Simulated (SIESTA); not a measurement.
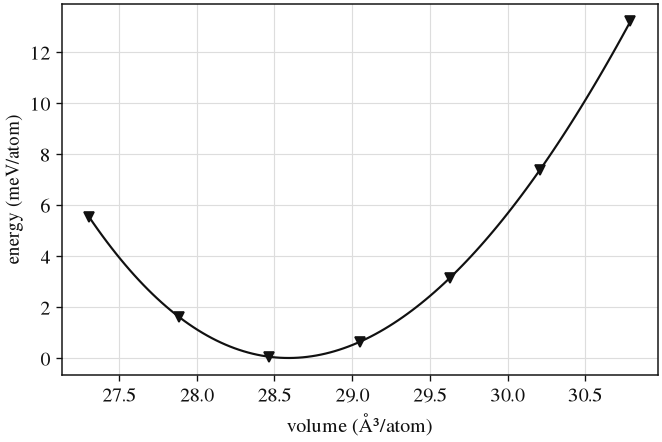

Plotted: energy against volume for Cl, space group Cmce (No. 64).

Cell as given: a = 3.867 Å, b = 3.867 Å, c = 8.210 Å, α = 90.00°, β = 90.00°, γ = 71.16°; 4 atoms.

Computed with SIESTA 5.4.2: DFT in numerical atomic orbitals with pseudopotentials, no spin polarisation; energies at scaled volumes of the given cell, shape and fractions fixed, counted from the fit's minimum, third-order Birch-Murnaghan fit. Level: RPBE with D3(BJ).

k mesh 7×7×4; occupations Fermi–Dirac; smearing width 0.05 eV; potentials PseudoDojo 0.4 standard, converted to PSML, two zetas on semicore shells; program settings basis DZP, mesh cutoff 800 Ry.

Tabulate the plotted points.

| volume (Å³/atom) | energy (meV/atom) |
| --- | --- |
| 27.31 | 5.55 |
| 27.89 | 1.61 |
| 28.47 | 0.04 |
| 29.05 | 0.64 |
| 29.63 | 3.15 |
| 30.21 | 7.39 |
| 30.79 | 13.22 |

Keep in mind: mulliken charges mean little with such far-reaching orbitals; the atomic fractions, and in a volume scan the shape, are frozen while scaling, which makes layered, chain and framework solids too stiff.

Cost: the RPBE+D3(BJ) equation of state behind this (4 atoms in its input) needed 2.7 min (wall time) on one thread of Intel Xeon Platinum 8488C (Sapphire Rapids). The host was shared with other jobs, which can slow a run.
